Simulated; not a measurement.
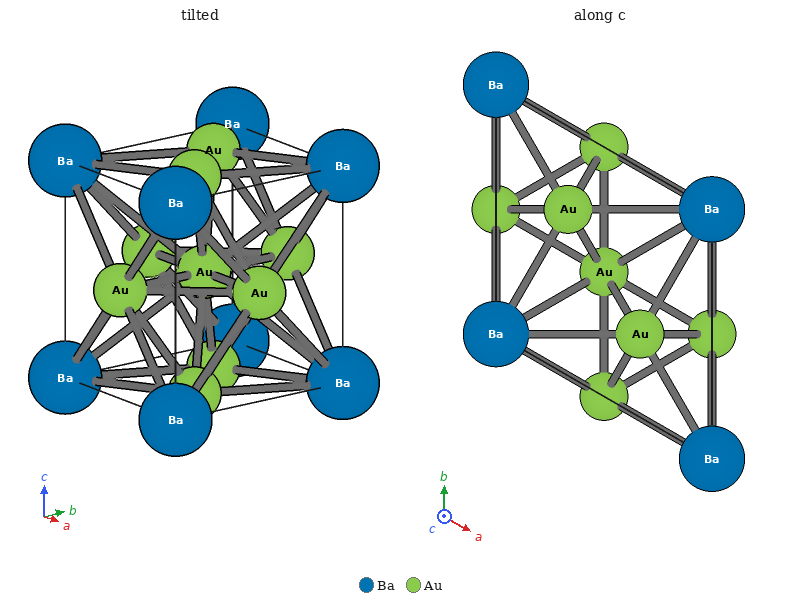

An orthographic ball-and-stick view of the structure, slightly off an axis and along the c axis. The parallelepiped is the conventional unit cell.

BaAu$_{5}$, CaCu₅ type, space group P6/mmm (No. 191), a = 5.854 Å, b = 5.854 Å, c = 4.608 Å, α = 90.00°, β = 90.00°, γ = 120.00°. Source of the structure: a structure as deposited in the Crystallography Open Database. Earlier steps of the study may have refined or changed the cell and positions. An electronic-structure calculation with the program was run on it.

This one geometry was computed with an electronic-structure code (DFT, plane waves, PAW) at four levels of theory: r2SCAN, PBE with spin-orbit coupling, LDA and PBE.

Q: Which level gives the highest pressure at this volume, and what does that say about its equilibrium volume?

A: Highest: PBE (0.0 GPa), which points to the largest equilibrium volume. Lowest, with the smallest volume: LDA (-8.5 GPa). Levels within 0.5 GPa of each other can't be told apart.

Q: How does the band gap change with the level of theory?

A: All levels give a metal.

Q: Collect the results in a table.

A:
| level | cutoff (eV) | k-mesh of the run's cell | gap (eV) | pressure (GPa) |
| --- | --- | --- | --- | --- |
| r2SCAN | 500 | 9×9×8 | metal | -2.2 |
| PBE with spin-orbit coupling | 420 | 9×9×8 | metal | -1.1 |
| LDA | 420 | 9×9×8 | metal | -8.5 |
| PBE | 420 | 9×9×8 | metal | 0.0 |

Gaps are taken on the k-mesh, the band path or extra points of each run.

Wall time of the runs with 6 atoms in the input: LDA single point, 1.9 min; PBE single point, 2.8 min; r2SCAN single point, 2.9 min; PBE single point with spin-orbit coupling, 7.8 min. They ran on one thread of Intel Xeon Platinum 8375C (Ice Lake) or Intel Xeon Platinum 8488C (Sapphire Rapids). Each time covers all that its run computed. The hosts were shared with other jobs. The program was a development build.
